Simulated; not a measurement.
CaPb3

Input

```
crystal:
  lattice:
    - [4.8825628112, 0.0, 0.0]
    - [0.0, 4.8825628112, 0.0]
    - [0.0, 0.0, 4.8825628112]
  atoms:
    - { symbol: Ca, position: [0.0, 0.0, 0.0] }
    - { symbol: Pb, position: [0.0, 0.5, 0.5] }
    - { symbol: Pb, position: [0.5, 0.0, 0.5] }
    - { symbol: Pb, position: [0.5, 0.5, 0.0] }
basis:
  ecutwfc: 500
kpoints:
  mp_grid: { grid: [10, 10, 10] }
hamiltonian:
  xc: r2scan
scf:
  occupations: { method: gaussian, width: 0.1 }
output:
  forces: true
  stress: true
  eigenvalues: true
  write_density: true
  write_potential: true
  elf: true
  volumetric_format: npy
relax:
  adjacent_minimum: "off"
  f_tol: 0.008
  max_steps: 50
  cell: { stress_tol: 0.08, p_target: 2.0 }
```

Command:

```sh
dft run input.yaml --threads 1 --pin off --max-ram 2560MiB --backend cpu --events-out ev --progress --plain --runs-dir out
```

Below, planes, directions and counts refer to the conventional cell (a = 4.85 Å, b = 4.85 Å, c = 4.85 Å, α = 90.00°, β = 90.00°, γ = 90.00°).

The fields are those of the run's last geometry, not of the input's.

Space group Pm-3m.

All numbers below come from DFT r2SCAN, scalar-relativistic, plane waves, PAW.

Predict the valence pseudo-density and electron localisation function between the atoms.

Answer. Ca–Pb (3.43 Å): ρ at the midpoint is about 0.11 e/Å³, with its minimum of 0.08 e/Å³ about 1.5 Å from Ca; the ELF is about 0.30 at the midpoint and 0.05 at its lowest between the atoms; no shared electron pair shows on this line.

Does the calculation give a band gap?

Answer. It has no gap at the Fermi level at this level of theory.

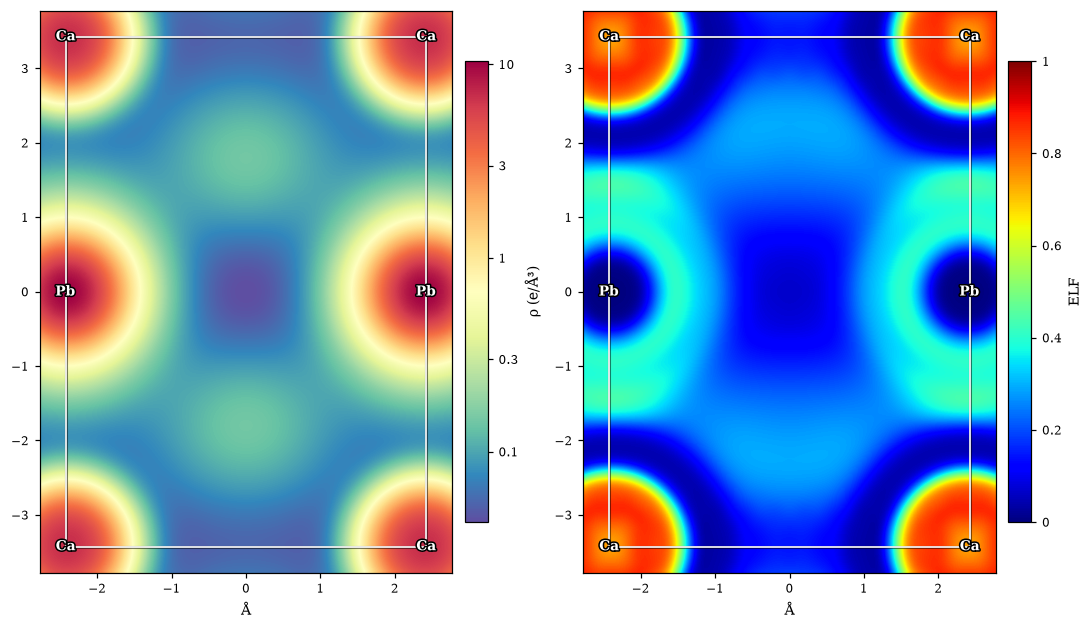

Computed valence pseudo-density and electron localisation function on the (110) plane of the conventional cell, in this order. 

In a PAW calculation such maps are meaningful between the atoms, not at the nuclei.

The run behind this (4 atoms in its input) took 98 s of wall time on one thread of Intel Xeon Platinum 8259CL (Skylake/Cascade Lake), with a peak memory of 0.79 GiB. The host was shared, so the time is rough. The program was a development build.
